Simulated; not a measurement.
System: LaAg, space group Pm-3m (No. 221).

Structure:
```yaml
crystal:
  lattice:
    - [3.76000, 0.00000, 0.00000]
    - [0.00000, 3.76000, 0.00000]
    - [0.00000, 0.00000, 3.76000]
  atoms:
    - { symbol: La, position: [0.50000, 0.50000, 0.50000] }
    - { symbol: Ag, position: [0.00000, 0.00000, 0.00000] }
```

Input of one of the runs behind the figure:
```
crystal:
  lattice:
    - [3.76, 0.0, 0.0]
    - [0.0, 3.76, 0.0]
    - [0.0, 0.0, 3.76]
  atoms:
    - { symbol: La, position: [0.5, 0.5, 0.5] }
    - { symbol: Ag, position: [0.0, 0.0, 0.0] }
kpoints:
  mp_grid: { grid: [9, 9, 9] }
  band_path:
    path:
      - [0.0, 0.0, 0.0]
      - [0.0, 0.5, 0.0]
      - [0.5, 0.5, 0.0]
      - [0.0, 0.0, 0.0]
      - [0.5, 0.5, 0.5]
      - [0.0, 0.5, 0.0]
      - [0.5, 0.5, 0.5]
      - [0.5, 0.5, 0.0]
    npoints: 8
scf:
  occupations: { method: fermi_dirac, width: 0.08 }
hamiltonian:
  xc: pbe
  pseudopotentials: { kind: paw }
output:
  forces: true
  stress: true
  eigenvalues: true
  efg: { contact_densities: true }
  populations: true
  bader: true
  dos: { projected: true, de: 0.2, e_range: [-14, 8] }
```

Computed with an electronic-structure code: periodic Kohn-Sham DFT of a crystal at fixed atoms, scaled to the stated factor times the given cell; pressure positive in compression. Level: PBE.

method frozen-core PAW; relativity scalar; k mesh 9×9×9; occupations Fermi–Dirac; smearing width 0.08 eV; wave cutoff 420 eV; PAW set soft_2.

V(given) is 26.58 Å³/atom.

Predict the pressure against V/V(given). The V/V(given) takes the values 0.96, 0.98, 1.00, 1.02, 1.04.

The pressure falls from 6.095 GPa at V/V(given) 0.96 to 0.909 GPa at 1.04.

```tsv
V/V(given)	pressure (GPa)
0.96	6.095
0.98	4.600
1.00	3.245
1.02	2.019
1.04	0.909
```

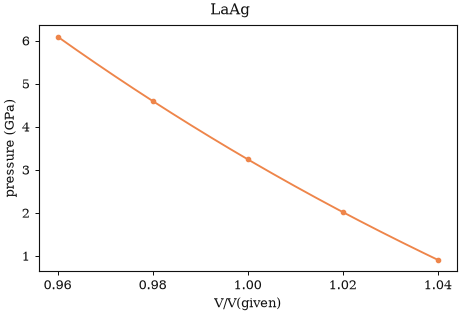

Keep in mind: no spin-orbit coupling on heavy atoms; the volumes run don't bracket the minimum of the energy, so any equilibrium value is extrapolated.

Time and hardware: 5 timed runs behind this (inputs of 2 atoms) took 4.8 to 14 s of wall time each (median 5 s), on one thread (processor not recorded). The program was a development build.
